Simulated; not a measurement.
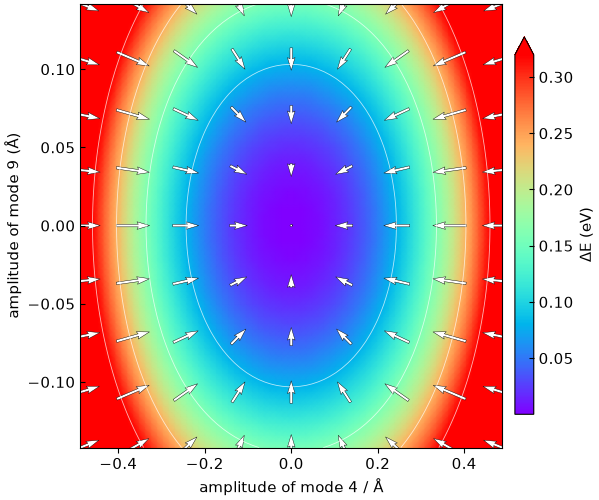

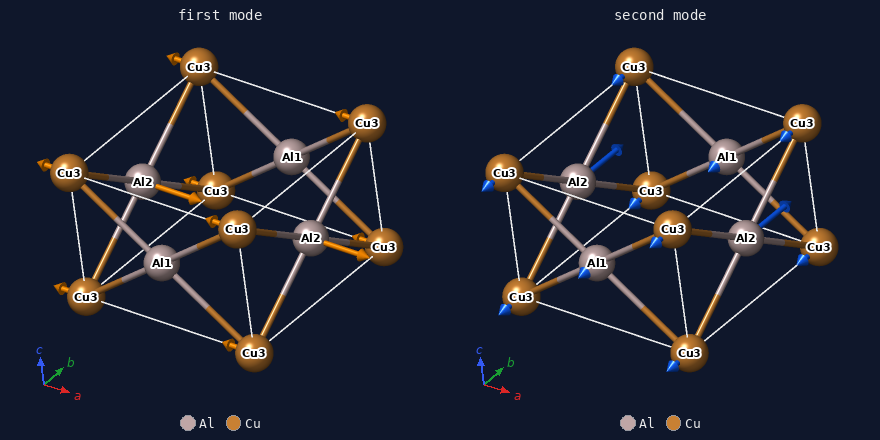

Energy landscape of Al2Cu (P4/mmm, No. 123; 3 atoms in the cell). The energy is mapped over two normal modes frozen in (zone-centre modes of the 3-atom cell of this scan). Coordinates scanned: (1) amplitude of mode 4 (136 cm⁻¹), largest displacement; (2) amplitude of mode 9 (339 cm⁻¹), largest displacement. Nothing is relaxed (the cell and all other modes fixed). The grid has 9 × 9 points; 25 points were computed and 56 follow by symmetry. Points are written as (first, second). Energies are in eV per cell, from the lowest grid point. These are results of an electronic-structure code, DFT PBE, scalar-relativistic, plane waves, PAW, not measurements. Settings: cutoff 520 eV, k-mesh 10×10×14 in the order of the run's cell vectors, gaussian smearing 0.15 eV, no spin polarisation.

In the figure: a smooth colour map with a few white contour lines, arrows along the force (downhill), their lengths compressed, one colour for all values above the top of the scale. Between grid points the surface is interpolated. The second picture is the structure at the lowest point

### Summarise what can be read from the map.

The lowest grid point is at (0.000 Å, 0.000 Å). It is the only kind of minimum in the scanned range. The highest grid point, (−0.488 Å, −0.142 Å), lies 0.528 eV above the lowest.

Grid values (eV):

```
second ↓, first →  −0.488  −0.366  −0.244  −0.122  0.000  0.122  0.244  0.366  0.488
            0.142   0.528   0.348   0.233   0.172  0.153  0.172  0.233  0.348  0.528
            0.106   0.457   0.279   0.166   0.104  0.085  0.104  0.166  0.279  0.457
            0.071   0.406   0.231   0.118   0.057  0.038  0.057  0.118  0.231  0.406
            0.035   0.376   0.202   0.090   0.029  0.009  0.029  0.090  0.202  0.376
            0.000   0.366   0.193   0.081   0.019  0.000  0.019  0.081  0.193  0.366
           −0.035   0.376   0.202   0.090   0.029  0.009  0.029  0.090  0.202  0.376
           −0.071   0.406   0.231   0.118   0.057  0.038  0.057  0.118  0.231  0.406
           −0.106   0.457   0.279   0.166   0.104  0.085  0.104  0.166  0.279  0.457
           −0.142   0.528   0.348   0.233   0.172  0.153  0.172  0.233  0.348  0.528
```

The whole map (25 points run) took 17 min on 2 threads of Arm Neoverse N1, with other jobs on the host.

PAW datasets: the set soft_1.
